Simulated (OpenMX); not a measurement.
# Energy of PdTe along an even scaling of the cell

System: PdTe (P6₃/mmc, 4 atoms in the cell).
Method: Kohn-Sham DFT of a periodic cell, LDA, OpenMX 2013 LDA set, no spin polarisation (OpenMX 3.8.5).

The 7 runs differ only in the geometry, by an even scaling of the cell at fixed fractional positions. The structure derives from an entry of the Crystallography Open Database.

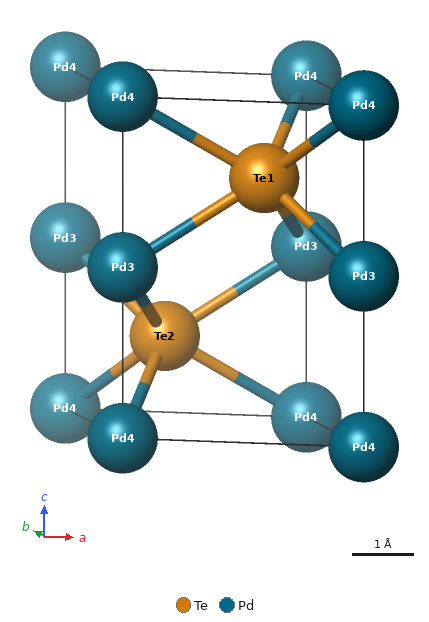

Figure 1. The structure of run 4 (ball-and-stick view of the cell of the calculation, seen slightly off an axis; atoms are numbered from 1 in the order of the input). An atom can appear more than once, as a periodic image.

### Input of run 4
```
System.CurrrentDirectory             ./
System.Name                          TePd
DATA.PATH                            ./DFT_DATA13
level.of.stdout                      1
level.of.fileout                     0
Species.Number                       2
<Definition.of.Atomic.Species
  Te  Te7.0-s3p2d2f1         Te_CA13
  Pd  Pd7.0-s3p2d2           Pd_CA13
Definition.of.Atomic.Species>

Atoms.Number                         4
Atoms.SpeciesAndCoordinates.Unit     FRAC
<Atoms.SpeciesAndCoordinates
    1  Te    0.6666666667    0.3333333333    0.7500000000   8.000  8.000
    2  Te    0.3333333333    0.6666666667    0.2500000000   8.000  8.000
    3  Pd    0.0000000000    0.0000000000    0.5000000000   8.000  8.000
    4  Pd    0.0000000000    0.0000000000    0.0000000000   8.000  8.000
Atoms.SpeciesAndCoordinates>

Atoms.UnitVectors.Unit               Ang
<Atoms.UnitVectors
     4.1521000000    0.0000000000    0.0000000000
    -2.0760500000    3.5958240791    0.0000000000
     0.0000000000    0.0000000000    5.6719000000
Atoms.UnitVectors>

scf.XcType                           LDA
scf.SpinPolarization                 off
scf.ElectronicTemperature            580.226
scf.energycutoff                     500.0
scf.maxIter                          100
scf.EigenvalueSolver                 band
scf.Kgrid                            7 7 5
scf.Mixing.Type                      rmm-diisk
scf.Init.Mixing.Weight               0.05
scf.Min.Mixing.Weight                0.001
scf.Max.Mixing.Weight                0.3
scf.Mixing.History                   25
scf.Mixing.StartPulay                8
scf.criterion                        1.0e-8
scf.stress.tensor                    on
MD.Type                              nomd
Band.dispersion                      on
Band.Nkpath                          9
<Band.kpath
   16   0.000000  0.000000  0.000000    0.500000  0.000000  0.000000  G M
    9   0.500000  0.000000  0.000000    0.333333  0.333333  0.000000  M K
   19   0.333333  0.333333  0.000000    0.000000  0.000000  0.000000  K G
   10   0.000000  0.000000  0.000000    0.000000  0.000000  0.500000  G A
   16   0.000000  0.000000  0.500000    0.500000  0.000000  0.500000  A L
    9   0.500000  0.000000  0.500000    0.333333  0.333333  0.500000  L H
   19   0.333333  0.333333  0.500000    0.000000  0.000000  0.500000  H A
   10   0.500000  0.000000  0.500000    0.500000  0.000000  0.000000  L M
   10   0.333333  0.333333  0.000000    0.333333  0.333333  0.500000  K H
Band.kpath>
```

Command:
```bash
openmx TePd.dat -nt 1 > TePd.std
```

Lattice vectors (Å) and fractional positions of run 4:
```
   4.152100    0.000000    0.000000
  -2.076050    3.595824    0.000000
   0.000000    0.000000    5.671900
Te  0.666667  0.333333  0.750000
Te  0.333333  0.666667  0.250000
Pd  0.000000  0.000000  0.500000
Pd  0.000000  0.000000  0.000000
```

Run 5 has the same physical settings and fractional positions; its lattice vectors (Å) are:
```
   4.179598    0.000000    0.000000
  -2.089799    3.619638    0.000000
   0.000000    0.000000    5.709463
```

### Results, with one run withheld

| run | volume per atom (Å³) | free energy per atom, from the lowest run given (meV) |
| --- | --- | --- |
| 1 | 19.900 | 29.86 |
| 2 | 20.324 | 12.08 |
| 3 | 20.747 | 2.48 |
| 4 | 21.171 | 0.00 |
| 5 | 21.594 | ? |
| 6 | 22.018 | 13.67 |
| 7 | 22.441 | 28.14 |

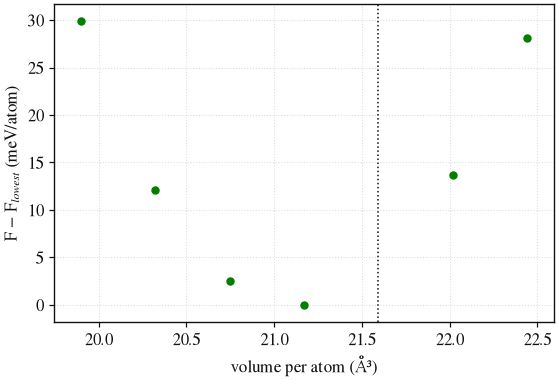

Figure 2. Free energy per atom of the runs given; the dotted line marks run 5.

Fit the runs given and predict run 5.

A cubic polynomial in V^(−2/3) (the Birch–Murnaghan form), fitted to the 6 runs given, misses them by at most 0.06 meV per atom. With x = V^(−2/3) − 0.13109 Å⁻², it reads F = 0.019708 + 359.77 x + 1.0587e+06 x² + 4.9113e+06 x³ (meV per atom). At run 5 it gives 4.02 meV per atom, and the run itself gives 4.00. The fit has its minimum at 21.110 Å³ per atom, where V d²F/dV² gives 122 GPa. Cell shape and fractional positions are held, so this is the stiffness under even scaling; the relaxed bulk modulus wasn't computed.

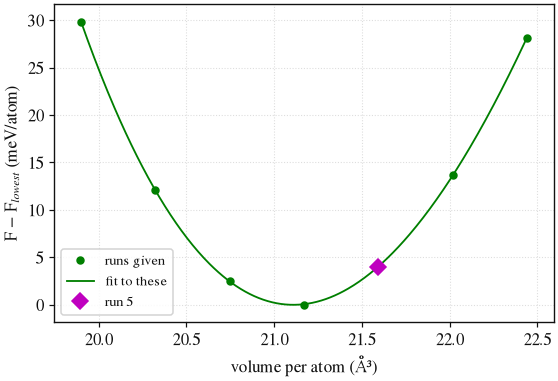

Figure 3. The fit and the withheld run.

### Some lines of the output (run 5)
```
[...]
  Cell_Volume =    582.896550570725 (Bohr^3)
        Total energy (Hartree) at MD = 1
   kloop=0
   kloop=1
   kloop=122
```

Notes: Points of doubt noted for this run: few d functions beyond semicore. With a small basis of atomic orbitals these values can differ much from converged plane-wave results.

Wall times with 4 atoms in the input: LDA single point (6 runs), 5.7 to 6.7 min each; LDA band structure, 7.2 min. They ran on one thread of Intel Xeon Platinum 8488C (Sapphire Rapids). The times give a sense of scale, and aren't a controlled comparison. The hosts were shared, so the times are rough.
